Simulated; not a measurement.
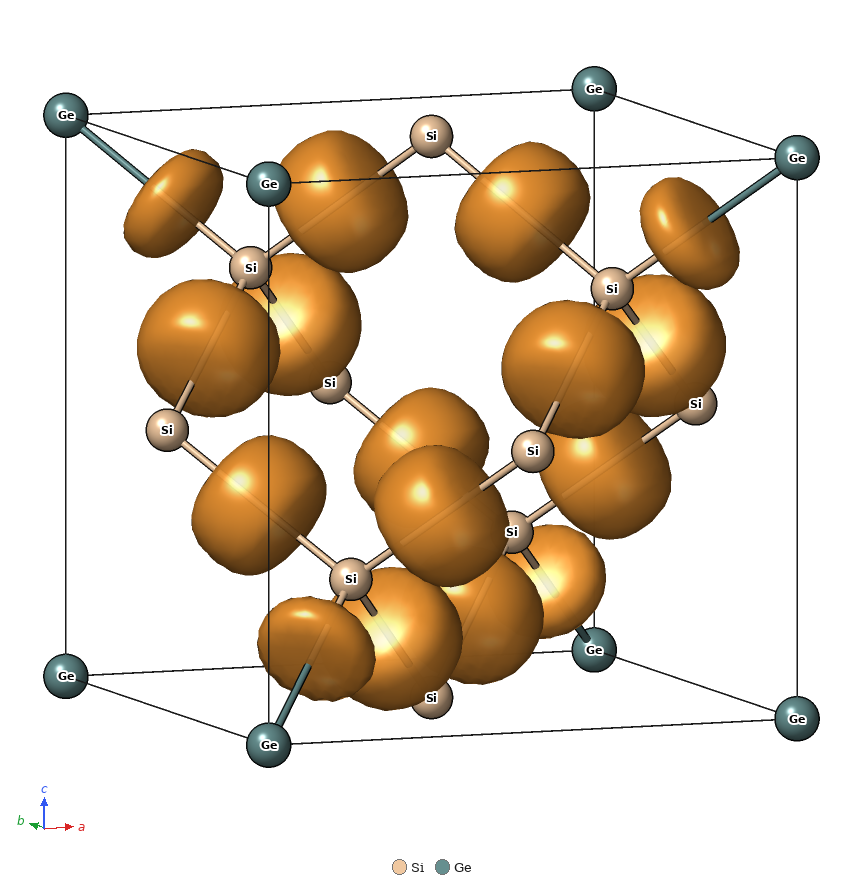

The picture shows: Si7Ge. Isosurface of the electron localisation function at 0.8 (orange), seen slightly off an axis. Only the valence region is drawn (cores and ρ < 0.01 e/Å³ removed). Sticks mark near contacts.

Space group P-43m; a cell that goes back to a database of computed crystals (as listed there, or changed since), not necessarily the ambient phase.

Method: DFT PBEsol, scalar-relativistic, plane waves, PAW.

In a PAW calculation such maps are meaningful between the atoms, not at the nuclei.

> Describe the localisation domains.

At this value the surface marks out four regions between bonded Ge–Si atoms (shared pairs) and twelve regions between bonded Si–Si atoms (shared pairs), counted in one cell of 8 atoms. Regions shared between cells count once. Along the contacts the grid gives the following. Si–Si (2.34 Å): the ELF peaks at about 0.95 between the atoms; a shared electron pair. Si–Ge (2.37 Å): the ELF peaks at about 0.90 between the atoms (localised, covalent bonding).

Time and hardware: the run behind this (8 atoms in its input) took 27 s of wall time on 2 threads of Arm Neoverse V1, with a peak memory of 0.46 GiB. The host was shared, so the time is rough. The program was a development build.
